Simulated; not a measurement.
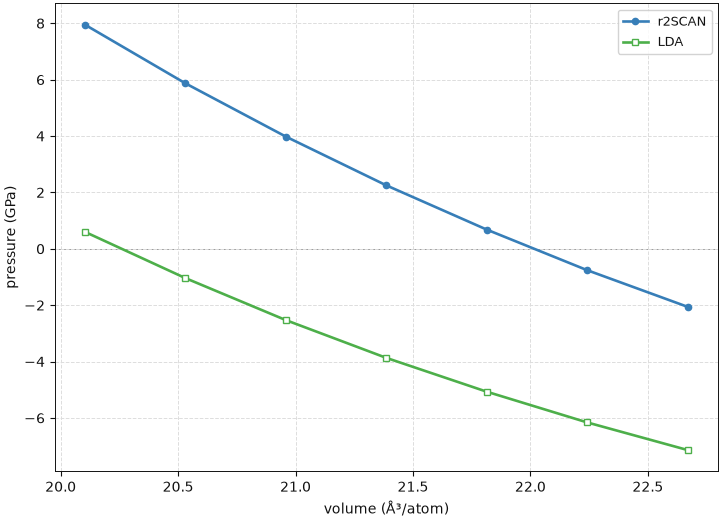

The plot gives the computed pressure against volume, with one curve for each functional, for YbP (space group Fm-3m).

Method: all-electron LAPW DFT, collinear spins; energies at scaled volumes of the given cell, shape and fractions fixed, counted from the fit's minimum, third-order Birch-Murnaghan fit. All runs: collinear spin.

```csv
setting,value
k mesh,8×8×8
occupations,Fermi–Dirac
smearing width,0.05 eV
potentials,"all electron LAPW, scalar relativistic"
```

The numbers behind the figure:

r2SCAN:
```json
{"volume (Å³/atom)": "20.10", "pressure (GPa)": "7.95"}
{"volume (Å³/atom)": "20.53", "pressure (GPa)": "5.87"}
{"volume (Å³/atom)": "20.96", "pressure (GPa)": "3.98"}
{"volume (Å³/atom)": "21.39", "pressure (GPa)": "2.25"}
{"volume (Å³/atom)": "21.81", "pressure (GPa)": "0.68"}
{"volume (Å³/atom)": "22.24", "pressure (GPa)": "-0.76"}
{"volume (Å³/atom)": "22.67", "pressure (GPa)": "-2.06"}
```

LDA:
```json
{"volume (Å³/atom)": "20.10", "pressure (GPa)": "0.60"}
{"volume (Å³/atom)": "20.53", "pressure (GPa)": "-1.04"}
{"volume (Å³/atom)": "20.96", "pressure (GPa)": "-2.53"}
{"volume (Å³/atom)": "21.39", "pressure (GPa)": "-3.87"}
{"volume (Å³/atom)": "21.81", "pressure (GPa)": "-5.07"}
{"volume (Å³/atom)": "22.24", "pressure (GPa)": "-6.16"}
{"volume (Å³/atom)": "22.67", "pressure (GPa)": "-7.14"}
```

Note: the program warns: seeded moment not kept (LDA).

Wall time of the runs with 2 atoms in the input: LDA equation of state, 88 s; r2SCAN equation of state, 3.2 min. They ran on 2 threads of Intel Xeon 6975P-C (Granite Rapids). Each time covers all that its run computed. The hosts were shared with other jobs. The program was a development build.
